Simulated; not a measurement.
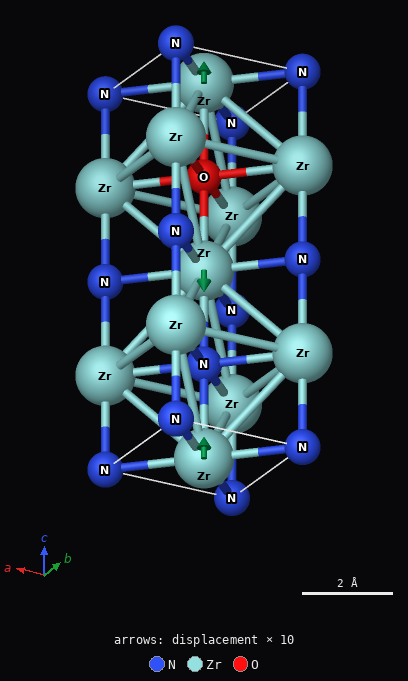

A relaxation of a crystal of Zr4N3O (set up in P4/mmm). The starting structure is drawn; green arrows show the displacements, magnified 10 times.

A ball-and-stick model of the cell of the calculation, seen from a free direction.

Case: superlattice of 3 and 1 planes along [0 0 1].

The calculation used an electronic-structure code, DFT PBE, scalar-relativistic, plane waves, PAW.

The input:
```yaml
crystal:
  lattice:
    - [3.2493170262, 0.0, 0.0]
    - [0.0, 3.2493170262, 0.0]
    - [0.0, 0.0, 9.1904564138]
  atoms:
    - { symbol: "N", position: [0.0, 0.0, 0.0] }
    - { symbol: "N", position: [0.5, 0.5, 0.25] }
    - { symbol: Zr, position: [0.0, 0.0, 0.25] }
    - { symbol: Zr, position: [0.5, 0.5, 0.0] }
    - { symbol: "N", position: [0.0, 0.0, 0.5] }
    - { symbol: O, position: [0.5, 0.5, 0.75] }
    - { symbol: Zr, position: [0.0, 0.0, 0.75] }
    - { symbol: Zr, position: [0.5, 0.5, 0.5] }
basis:
  ecutwfc: 420
kpoints:
  mp_grid: { grid: [12, 12, 4] }
hamiltonian:
  xc: pbe
scf:
  occupations: { method: gaussian, width: 0.1 }
output:
  forces: true
  stress: true
  eigenvalues: true
  populations: true
relax:
  adjacent_minimum: "off"
  f_tol: 0.01
  max_steps: 45
  cell: { stress_tol: 0.05 }
```

Launched with:
```bash
dft run input.yaml --threads 2 --pin off --max-ram 5120MiB --backend cpu --events-out ev --progress --plain --runs-dir out
```

Question: Which element moves most?

Answer: Zirconium: up to 0.054 Å, against 0.001 Å for nitrogen.

Question: Describe the change and its energy.

Answer: The largest moves relative to the cell, 0.054 Å, are those of Zr4 and Zr8. Zr8 goes along −c. Largest moves by element: Zr 0.054 Å, N 0.001 Å. O stays in place. The drawn cell changes at constant volume: a = b 3.249 → 3.248 Å (0.0 %), c 9.190 → 9.196 Å (+0.1 %). Among the contacts that change: O6–Zr8 2.298 → 2.353 Å, N2–Zr4 2.298 → 2.245 Å, Zr4–Zr7 3.249 → 3.288 Å, Zr3–Zr4 3.249 → 3.212 Å. Among the angles between lasting bonds that change: Zr4–N1–Zr4 180.0° → 177.4°. The space group stays P4/mmm (No. 123). The energy falls by 3.9 meV per atom in 4 accepted moves (5 points after the start). Largest force component: 0.56 eV/Å at the start, 0.00063 eV/Å at the end. Pressure: −0.40 GPa at the start and 0.00 GPa at the end. The SCF was repeated once at an unchanged geometry on a basis and grid sized afresh for the cell, which shifted the energy by less than 0.05 meV per atom at most.

The PBE cell relaxation behind this (8 atoms in its input) needed 72 s (wall time) on 2 threads of Arm Neoverse V1, with a peak memory of 0.57 GiB. The host was shared with other jobs. The program was a development build.
